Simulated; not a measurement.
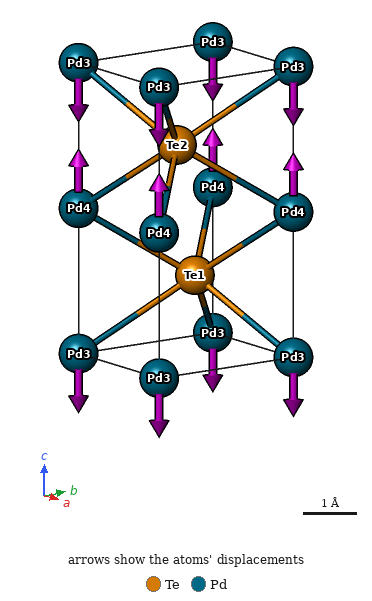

One vibrational mode of solid TePd at the zone centre. The purple arrows are the displacements of the atoms (eigenvector over the root of the mass), of arbitrary overall length and sign. A ball-and-stick model of the cell of the calculation, seen slightly off an axis.

Computed with DFT PBEsol, scalar-relativistic, plane waves, PAW. (plane-wave cutoff 420 eV; k-point mesh 12 × 12 × 8; occupations fermi dirac; smearing width 0.15 eV; no spin polarisation)

The frequencies depend somewhat on the k-mesh and the smearing.

### Give the symmetry, activity and frequency of this mode.

This is the B₂u mode at 184 cm⁻¹, the highest optical level, silent by symmetry (neither infrared- nor Raman-active). The Te atoms stay at rest; all motion is along c; atoms of one kind move against one another, with no net shift of their sublattice.

Timing: the PBEsol phonon run behind this took 8 min on one thread of Arm Neoverse V2, with a peak memory of 2.8 GiB. The host was shared, so the time is rough. The program was a development build.
